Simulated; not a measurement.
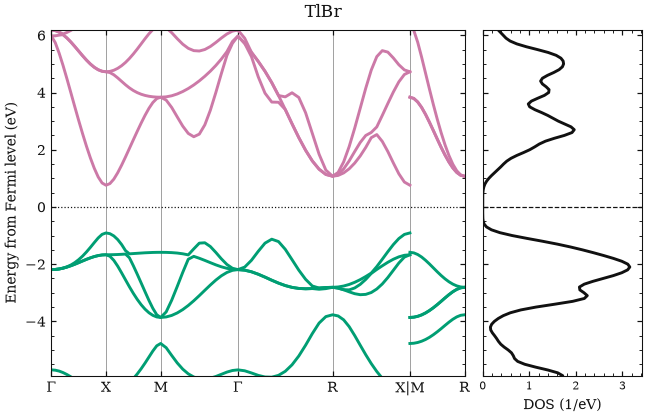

Band structure and density of states. Energies are counted from the Fermi level. The DOS curve is built from the levels of the k mesh with Gaussians 0.55 eV wide, which also blur the band edges; ripples of that width can come from the mesh.

System: CsCl-type TlBr, space group Pm-3m (No. 221), 2 atoms in the cell.

```xyz
2
Lattice="3.9800 0.0000 0.0000 0.0000 3.9800 0.0000 0.0000 0.0000 3.9800" Properties=species:S:1:pos:R:3 pbc="T T T"
Tl    0.0000    0.0000    0.0000
Br    1.9900    1.9900    1.9900
```

Method: LDA, built-in PAW, no spin polarisation, no spin-orbit coupling, 7×7×7 k mesh, 420 eV cutoff.

Is there a gap? Give its size, its kind and where the band edges lie.

The material is gapped. The gap along this path is 1.67 eV and direct: both edges lie at X.

How many bands meet at the valence-band top?

The top valence level at X is a single band, not degenerate (spin aside).

Where is the tallest peak of the filled states in the window?

Within the window shown, the tallest peak of the filled states lies 1.2 eV under the valence-band top, at about 3.2 states per eV and cell.

Spin-orbit coupling is left out, which matters for Tl and Br. The PAW data sets were made with another functional.

A run of the LDA band structure behind this (2 atoms in its input) needed 3.5 s of wall time on one thread of Intel Xeon at 2.3 GHz. Command: `dft run input.yaml --threads 1 --pin off --max-ram 3584MiB --backend cpu --events-out ev --progress --plain --runs-dir out`. The host was shared, and the program was a development build.
